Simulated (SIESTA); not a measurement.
# Energy of PtTeSe along an even scaling of the cell

System: PtTeSe (P3m1, 3 atoms in the cell).
Method: Kohn-Sham DFT of a periodic cell, LDA, PseudoDojo 0.4 standard, converted to PSML, no spin polarisation (SIESTA 5.4.2).

The 7 runs differ only in the geometry, by an even scaling of the cell at fixed fractional positions. The structure derives from a Materials Project entry.

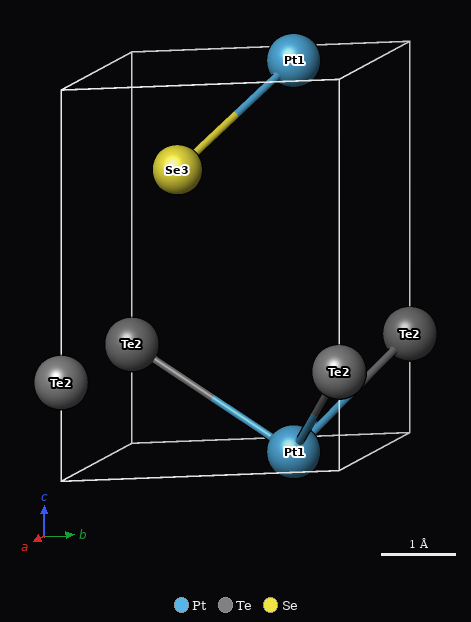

Figure 1. The structure of run 4 (ball-and-stick view of the cell of the calculation, seen slightly off an axis; atoms are numbered from 1 in the order of the input). An atom can appear more than once, as a periodic image.

**Input of run 4**
```
SystemName                      TePtSe
SystemLabel                     TePtSe
NumberOfSpecies                 3
NumberOfAtoms                   3
%block ChemicalSpeciesLabel
  1  78 Pt
  2  52 Te
  3  34 Se
%endblock ChemicalSpeciesLabel

LatticeConstant                 1.0 Ang
%block LatticeVectors
     3.9076674072     0.0000000000     0.0000000000
    -1.9538337036     3.3841392442     0.0000000000
     0.0000000000     0.0000000000     5.3424144800
%endblock LatticeVectors
AtomicCoordinatesFormat         Fractional
%block AtomicCoordinatesAndAtomicSpecies
     0.3333333333     0.6666666667     0.9924856600  1  Pt
     0.0000000000     0.0000000000     0.2526146700  2  Te
     0.6666666667     0.3333333333     0.7548986700  3  Se
%endblock AtomicCoordinatesAndAtomicSpecies

%block kgrid.MonkhorstPack
    8   0   0  0.0
    0   8   0  0.0
    0   0   5  0.0
%endblock kgrid.MonkhorstPack
XC.Functional                   LDA
XC.Authors                      PW92
PAO.BasisSize                   DZP
PAO.EnergyShift                 0.003 Ry
Mesh.Cutoff                     800 Ry
OccupationFunction              FD
ElectronicTemperature           0.05 eV
MaxSCFIterations                120
SCF.MustConverge                false
SCF.Mixer.Method                Pulay
SCF.Mixer.Weight                0.25
SCF.Mixer.History               8
SCF.DM.Tolerance                5.0e-05
SCF.H.Tolerance                 1.0e-03 eV
WriteForces                     true
Charge.Mulliken                 end
BandLinesScale                  ReciprocalLatticeVectors
%block BandLines
    1    0.000000   0.000000   0.000000  \Gamma
   11    0.500000   0.000000   0.000000  M
    6    0.333333   0.333333   0.000000  K
   13    0.000000   0.000000   0.000000  \Gamma
    7    0.000000   0.000000   0.500000  A
   11    0.500000   0.000000   0.500000  L
    6    0.333333   0.333333   0.500000  H
   13    0.000000   0.000000   0.500000  A
    1    0.500000   0.000000   0.500000  L
    7    0.500000   0.000000   0.000000  M
    1    0.333333   0.333333   0.000000  K
    7    0.333333   0.333333   0.500000  H
%endblock BandLines
%block PAO.Basis
  Pt 5
  n=5 0 2
    2.732 0.000
  n=6 0 2
    7.210 0.000
  n=5 1 2
    3.260 0.000
  n=6 1 1
    7.210
  n=5 2 2
    5.681 0.000
  Te 4
  n=5 0 2
    5.613 0.000
  n=5 1 2
    7.253 0.000
  n=4 2 2
    3.260 0.000
  n=5 2 1
    7.253
  Se 4
  n=4 0 2
    5.129 0.000
  n=4 1 2
    6.695 0.000
  n=3 2 2
    2.657 0.000
  n=4 2 1
    6.695
%endblock PAO.Basis
```

Command:
```bash
siesta < TePtSe.fdf > TePtSe.out 2>&1
```

Run 3 has the same physical settings and fractional positions; its lattice vectors (Å) are:
```
   3.881441    0.000000    0.000000
  -1.940720    3.361426    0.000000
   0.000000    0.000000    5.306558
```

**Results, with one run withheld**

```csv
run,volume per atom (Å³),"free energy per atom, from the lowest run given (meV)",pressure (GPa)
1,22.137,17.73,6.27
2,22.608,3.81,3.27
3,23.079,?,?
4,23.550,0.00,−1.74
5,24.021,8.26,−3.84
6,24.492,22.33,−5.69
7,24.962,41.53,−7.32
```

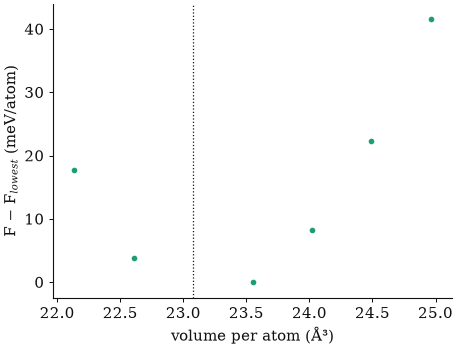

Figure 2. Free energy per atom of the runs given; the dotted line marks run 3.

Estimate the energy of run 3 from the others.

A cubic polynomial in V^(−2/3) (the Birch–Murnaghan form), fitted to the 6 runs given, misses them by at most 0.02 meV per atom. With x = V^(−2/3) − 0.12157 Å⁻², it reads F = 0.46076 − 3538.9 x + 1.2689e+06 x² + 4.6273e+06 x³ (meV per atom). At run 3 it gives −1.78 meV per atom, and the run itself gives −1.77. The slope of the fit gives a pressure −dF/dV of 0.60 GPa there, and the run prints 0.60 GPa. The fit has its minimum at 23.195 Å³ per atom, where V d²F/dV² gives 120 GPa. Cell shape and fractional positions are held, so this is the stiffness under even scaling; the relaxed bulk modulus wasn't computed and can be far lower in a crystal of layers, chains or molecules like this one.

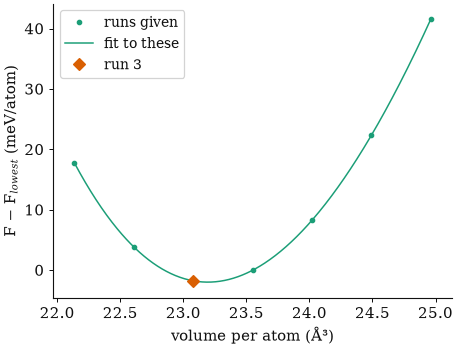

Figure 3. The fit and the withheld run.

**Some lines of the output (run 3)**
```
[...]
outcell: Cell volume (Ang**3)        :     69.2356
stepf: Fermi-Dirac step function
siesta: Etot    =     -9691.065519
siesta: FreeEng =     -9691.065668
        iscf     Eharris(eV)        E_KS(eV)     FreeEng(eV)     dDmax    Ef(eV) dHmax(eV)
siesta: E_KS(eV) =            -9700.3536
siesta: E_KS - E_eggbox =     -9700.3536
siesta: Etot    =     -9700.353557
siesta: FreeEng =     -9700.361159
siesta:         Fermi =      -3.915612
siesta: Cell volume =         69.235602 Ang**3
    Orbital volume contribution        =           2.475124 eV
```

Notes: Points of doubt noted for this run: mulliken charges of long orbitals. Spin–orbit coupling is left out, which matters for Pt. With a small basis of atomic orbitals these values can differ much from converged plane-wave results.

Wall-clock times with 3 atoms in the input: LDA band structure, 53 s; LDA single point (6 runs), 53 to 58 s each. They ran on one thread of Arm Neoverse V2. Each time covers all that its run computed. The hosts were shared, so the times are rough.
